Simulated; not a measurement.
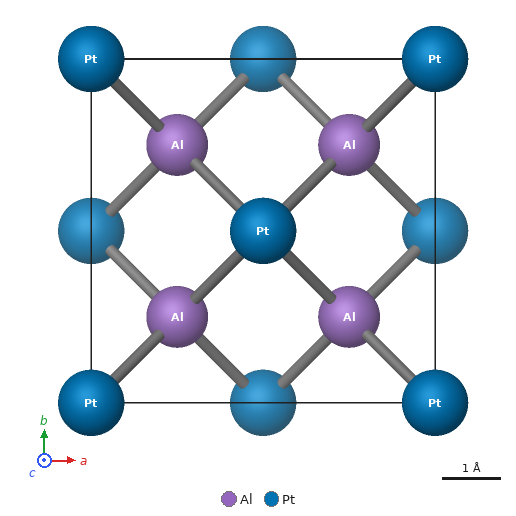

Ball-and-stick model, viewed along the c axis. Thin lines show the conventional unit cell, with boundary atoms drawn in all their periodic places.

The cell is given by a = 5.946 Å, b = 5.946 Å, c = 5.946 Å, α = 90.00°, β = 90.00°, γ = 90.00°.

Connected in the drawing: Al–Pt up to 2.88 Å (cut-off distances).

The composition is Al2Pt.

> Lattice type?

Face-centred cubic.

> What lies around Al?

Four Pt in a tetrahedral arrangement at about 2.6 Å.

> Describe the bonded network.

The bonds build a three-dimensional framework.

The model was built from a structure as deposited in the Crystallography Open Database. Atoms and cell were optimised with the program, DFT PBE, scalar-relativistic, plane waves, PAW.

Time and hardware: the PBE cell relaxation behind this (3 atoms in its input) needed 19 s (wall time) on one thread of Intel Xeon at 2.7 GHz, with a peak memory of 0.43 GiB. The host was shared with other jobs. The program was a development build.
